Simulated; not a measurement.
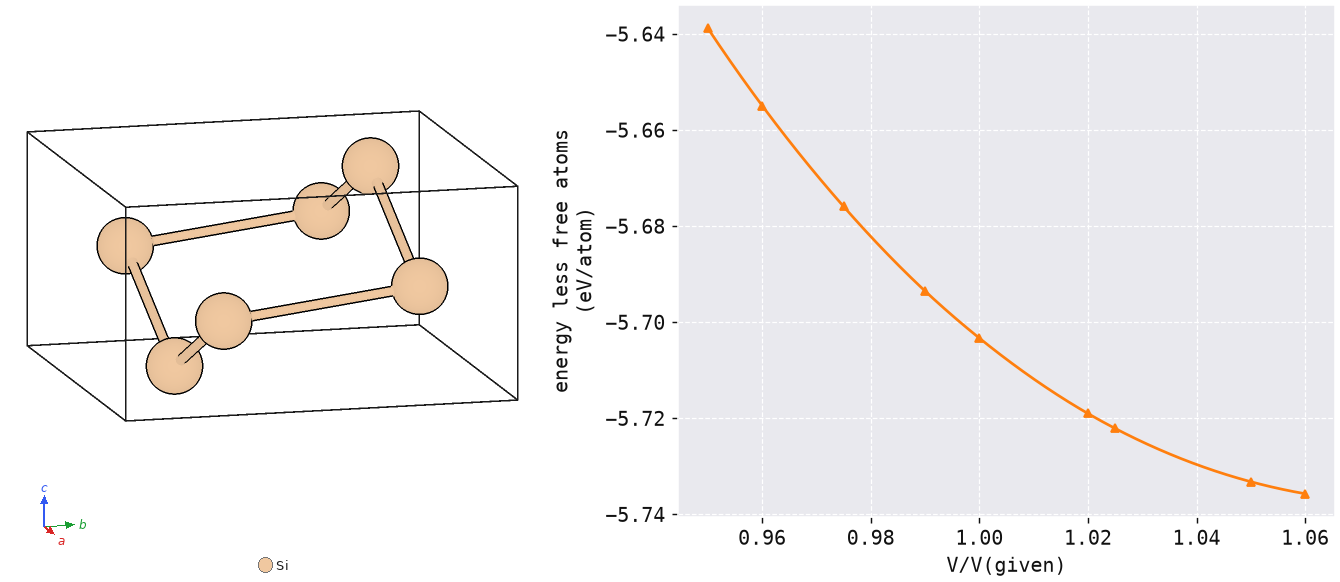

The figure shows the energy less free atoms against V/V(given) for Si, space group Imma (No. 74). The conventional cell is drawn beside the plot.

Structure:
```yaml
crystal:
  lattice:
    - [-2.25100, 2.36850, 1.27500]
    - [2.25100, -2.36850, 1.27500]
    - [2.25100, 2.36850, -1.27500]
  atoms:
    - { symbol: Si, position: [0.80700, 0.55700, 0.25000] }
    - { symbol: Si, position: [0.19300, 0.44300, 0.75000] }
```

Calculation: periodic Kohn-Sham DFT of a crystal at fixed atoms, scaled to the stated factor times the given cell; pressure positive in compression, energy less spherical unpolarised free atoms. Level: LDA.

| setting | value |
| --- | --- |
| method | all-electron LAPW |
| relativity | scalar |
| k mesh | 16×16×16 |
| occupations | Fermi–Dirac |
| smearing width | 0.05 eV |
| basis error target | 0.5 (meV/atom) |
| nucleus | Gaussian |

V(given) is 13.60 Å³/atom.

From this curve and the settings, what does the calculation give for the pressure at the same points?

The pressure falls from 20.0 GPa at V/V(given) 0.950 to 2.4 GPa at 1.060.

```tsv
V/V(given)	pressure (GPa)
0.950	20.0
0.960	18.0
0.975	15.1
0.990	12.5
1.000	10.8
1.020	7.7
1.025	7.0
1.050	3.6
1.060	2.4
```

Caveats: the volumes run don't bracket the minimum of the energy, so any equilibrium value is extrapolated; the atomic fractions, and in a volume scan the shape, are frozen while scaling, which makes layered, chain and framework solids too stiff.

Run times: 9 timed runs behind this (inputs of 2 atoms) needed 24 to 50 s of wall time each (median 27 s), on one thread of Arm Neoverse V2 or Intel Xeon 6975P-C (Granite Rapids). Launch command: `dft run input.yaml --threads 1 --pin off --max-ram 3072MiB --backend cpu --events-out ev --progress --plain --runs-dir out`. The hosts were shared, so the times are rough. The program was a development build.
